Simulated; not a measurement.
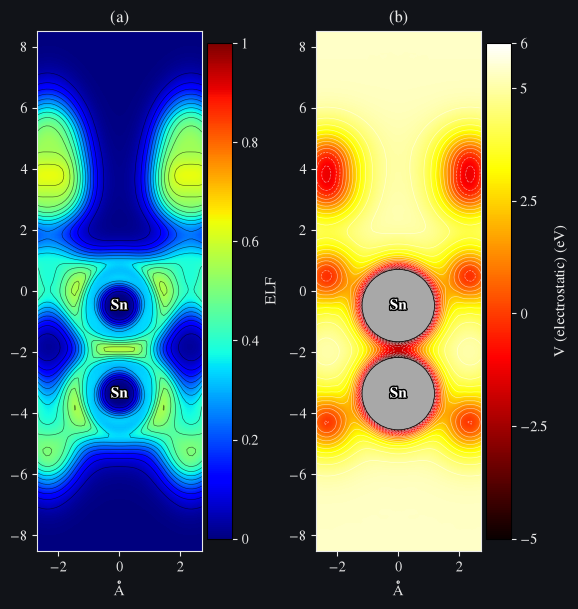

Figure. Sn (slab). (a) ELF; (b) electrostatic potential (local pseudopotential plus Hartree) felt by an electron on the (100) plane of the calculation cell, a cut from vacuum to vacuum. Grey discs cover the atomic cores in the potential map.

All numbers below come from DFT PBE, scalar-relativistic, plane waves, PAW.

Core electrons are frozen (PAW), and the valence fields are smoothed inside the atomic spheres.

The calculation's input:

```
crystal:
  lattice:
    - [4.7067117298, 0.0, 0.0]
    - [-2.3533558649, 4.0761319263, 0.0]
    - [0.0, 0.0, 23.6467815783]
  atoms:
    - { symbol: Sn, position: [0.3333333333, 0.6666666667, 0.3171678977] }
    - { symbol: Sn, position: [0.0, 0.0, 0.3577972537] }
    - { symbol: Sn, position: [0.0, 0.0, 0.479685322] }
    - { symbol: Sn, position: [0.6666666667, 0.3333333333, 0.520314678] }
    - { symbol: Sn, position: [0.6666666667, 0.3333333333, 0.6422027463] }
    - { symbol: Sn, position: [0.3333333333, 0.6666666667, 0.6828321023] }
basis:
  ecutwfc: 420
kpoints:
  mp_grid: { grid: [9, 9, 1] }
hamiltonian:
  xc: pbe
scf:
  occupations: { method: gaussian, width: 0.1 }
output:
  forces: true
  stress: true
  eigenvalues: true
  write_density: true
  write_potential: true
  elf: true
  volumetric_format: npy
efield:
  axis: 3
  dipole_correction: true
  ramp_width: 0.04
```

Launched as:

```sh
dft run input.yaml --threads 1 --pin off --max-ram 2560MiB --backend cpu --events-out ev --progress --plain --runs-dir out
```

What do the fields say about this system?

Answer. The section cuts through Sn sites. Sn–Sn (2.88 Å): the ELF reaches about 0.60 near the midpoint. Outside the cores the potential energy rises away from the atoms and is highest in the vacuum; its zero is arbitrary.

Does the calculation make it a metal, or give it a gap?

Answer. It has no gap at the Fermi level in this calculation.

The PBE single point behind this (6 atoms in its input) needed 28 s of wall time on one thread of Intel Xeon Platinum 8375C (Ice Lake), with a peak memory of 0.64 GiB. The host was shared with other jobs. The program was a development build.
